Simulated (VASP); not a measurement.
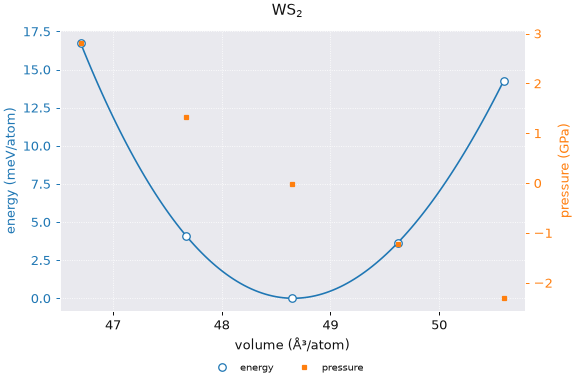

The figure shows the energy and pressure against volume for WS₂, space group P-6m2 (No. 187).

Starting cell:
```
W S
1.0
     3.15566    0.00000    0.00000
    -1.57783    2.73288    0.00000
     0.00000    0.00000   16.92299
W S
1 2
Cartesian
  0.0000 0.0000 0.0000
  0.0000 1.8219 1.5557
  0.0000 1.8219 15.3673
```

Calculation (VASP 6.6.1): plane-wave DFT, no spin polarisation; energies at scaled volumes of the given cell, shape and fractions fixed, counted from the fit's minimum, third-order Birch-Murnaghan fit. Level: HSE06.

- k mesh: 6×6×1
- occupations: Gaussian
- smearing width: 0.02 eV
- potentials: VASP PAW PBE potentials, recommended
- wave cutoff: 520 eV

**How stiff is the solid, and where is its volume at rest?**

A third-order Birch–Murnaghan fit gives V0 = 48.66 Å³/atom, B0 = 63.5 GPa and B′ = 4.2.

**What does the pressure do across the range?**

It falls from 2.81 GPa at volume 46.70 Å³/atom to −2.31 GPa at 50.59 Å³/atom, and changes sign near 48.63 Å³/atom.

Keep in mind: the atomic fractions, and in a volume scan the shape, are frozen while scaling, which makes layered, chain and framework solids too stiff.

Cost: 6 timed runs behind this (HSE06 equation of state; inputs of 3 atoms) needed 3.5 to 18 min of wall time each (median 3.7 min), on 4 MPI ranks of Intel Xeon Platinum 8488C (Sapphire Rapids). Launch command: `mpirun -np 4 vasp_std > vasp.out`. The hosts were shared with other jobs.
